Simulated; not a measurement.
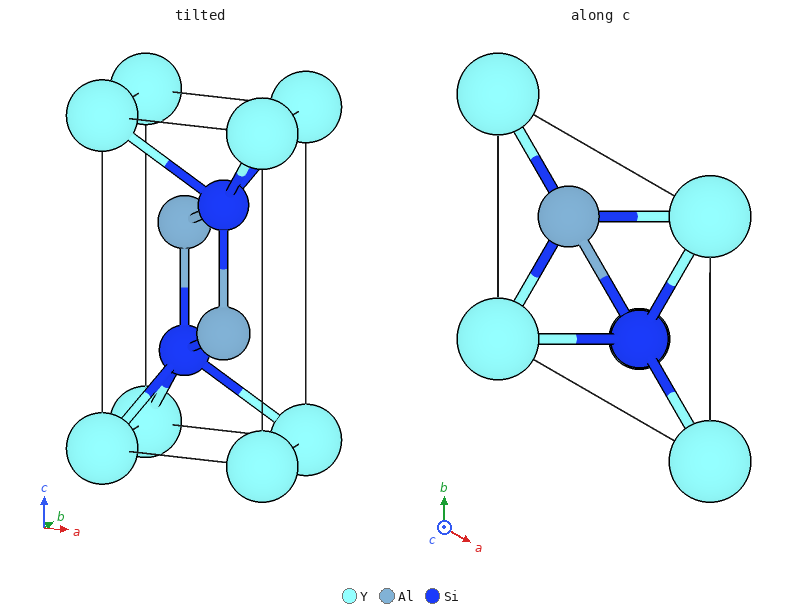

A ball-and-stick rendering, viewed slightly off an axis and along the c axis. The lines enclose the conventional unit cell; boundary atoms appear with their images. Cell: a = 4.20 Å, b = 4.20 Å, c = 6.58 Å, α = 90.00°, β = 90.00°, γ = 120.00°.

The initial geometry was a structure as deposited in the Crystallography Open Database. Earlier steps of the study may have refined or changed the cell and positions. The program was used for an electronic-structure calculation on it.

Characterise what is shown.

This is YAl2Si2. The structure has P-3m1 (No. 164) symmetry and a primitive hexagonal lattice. This arrangement goes by the name CaAl₂Si₂ type. In the cell are 1 Y, 2 Al, 2 Si, which makes 1 formula unit. The coordination shell of Y holds six Si in an octahedral arrangement at about 3.0 Å. Each Al is bonded to four Si in a distorted tetrahedral arrangement at about 2.5 Å. The coordination shell of Si holds four Al and three Y (about 2.5 Å to Al, 3.0 Å to Y). The bonds build a three-dimensional framework.

Level of theory and settings: unnamed code, DFT PBE, scalar-relativistic, plane waves, PAW, a 420 eV plane-wave basis, a 12×12×6 grid in reciprocal space, Gaussian smearing of 0.1 eV, no spin polarisation.

Does it come out as a metal, or with a gap?

A metal: bands cross the Fermi level.

What net charge does each kind of atom have (Bader)?

Y +1.53 e; Al +1.66 e; Si -2.42 e.

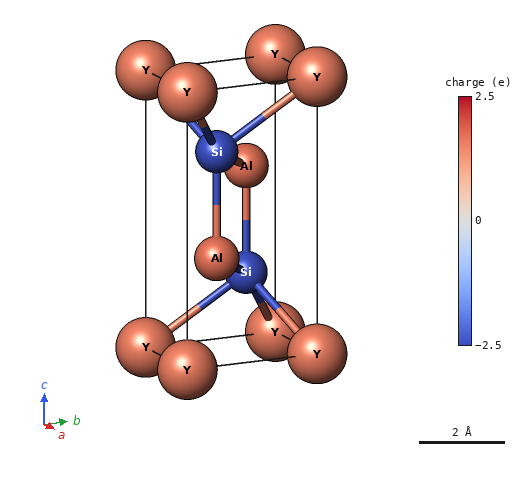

The atoms coloured by those charges. The run's cell of 5 atoms is drawn.

Does the calculation find this structure at rest?

Yes. All forces vanish to within 0.01 eV/Å. The pressure is 0.0 GPa, close to zero.

Cost: the PBE single point behind this (5 atoms in its input) needed 3.9 min of wall time on one thread of Intel Xeon at 2.5 GHz (Skylake/Cascade Lake), with a peak memory of 0.68 GiB. Launch command: `dft run input.yaml --threads 1 --pin off --max-ram 2560MiB --backend cpu --events-out ev --progress --plain --runs-dir out`. The host was shared, so the time is rough. The program was a development build.
